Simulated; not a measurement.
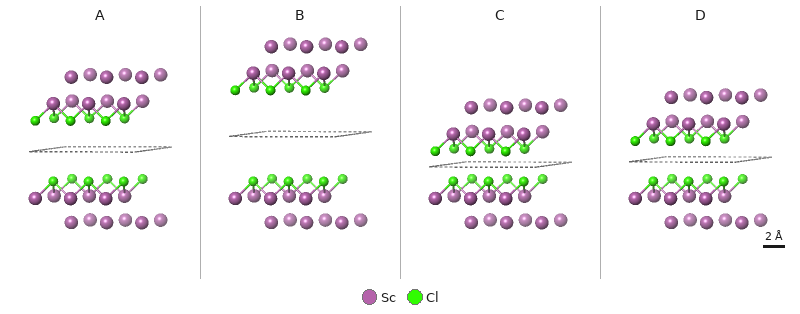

A scan of a crystal of ScCl (R-3m): the crystal is pulled apart rigidly along the normal of the (0 0 1) plane of the conventional cell, at a cut between a plane of Cl below and one of Cl above, 3.04 Å apart. One cut stands in each cell, which starts 26.4 Å high; nothing is relaxed, and the dashed outline marks the cut. A ball-and-stick model of the layers on both sides of the cut, seen from the side, nearly along the cut plane.

Level of theory: DFT PBE+D3(BJ), scalar-relativistic, plane waves, PAW. Settings: plane-wave cutoff 420 eV; k-point mesh 15 × 15 × 2; occupations gaussian; smearing width 0.15 eV; no spin polarisation. Energies (free energies at the smearing named) are counted from the relaxed crystal.

### Order these geometries by energy, lowest first.

Lowest first: C (the opening 0.00 Å, 0.000 J/m²), D (the opening 1.00 Å, 0.103 J/m²), A (the opening 3.00 Å, 0.229 J/m²), B (the opening 6.00 Å, 0.268 J/m²). Over the whole scan: at the widest opening, 6.00 Å, the energy has risen by 0.268 J/m², and it is still rising, so the work of separation is somewhat larger. The steepest rise lies between 0.50 Å and 1.00 Å, with a mean traction of about 1.2 GPa.

Cost: 6 of the runs behind this (PBE+D3(BJ) single point; inputs of 12 atoms) took 30 to 39 s of wall time each (median 33 s), on 2 threads of Arm Neoverse V1. Launch command: `dft run input.yaml --threads 2 --pin off --max-ram 5120MiB --backend cpu --events-out ev --progress --plain --runs-dir out`. The hosts were shared, and the program was a development build.
